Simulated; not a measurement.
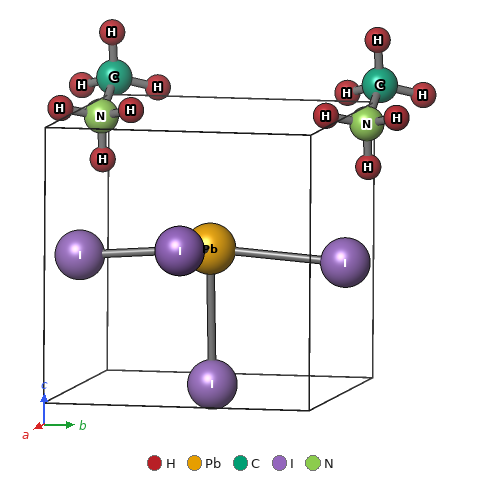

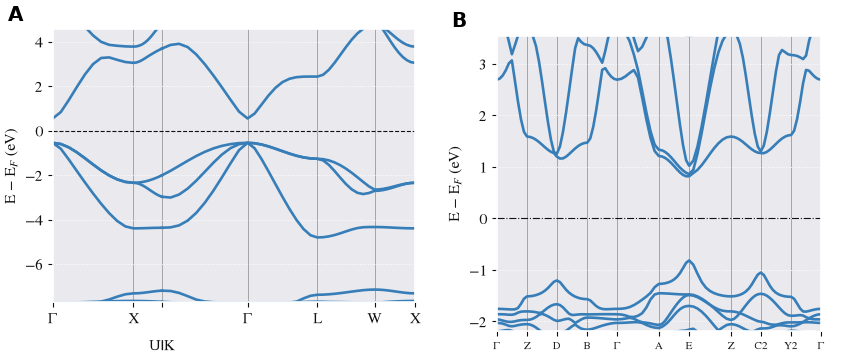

The first picture shows a structure, the second two computed band structures of different materials (energies from the Fermi level, put mid-gap where there is a gap). The structure was calculated with DFT, PBE, plane waves, PAW, no spin polarisation.

> Which plot belongs to the structure shown?

B. The structure is H6PbCI3N, space group Pm, 12 atoms in the cell, and the calculation gives a gap of 1.6 eV. The other plot: A is CdS, space group F-43m, 2 atoms in the cell (PBE, gap 1.1 eV).

Cost: of two timed runs behind this (PBE band structure), the shorter took 1.4 s of wall time and the longer 36 s, on 2 threads of AMD EPYC 7R13 (Zen 3), plus one NVIDIA H100 GPU for one of the runs. Shared hosts; development build.
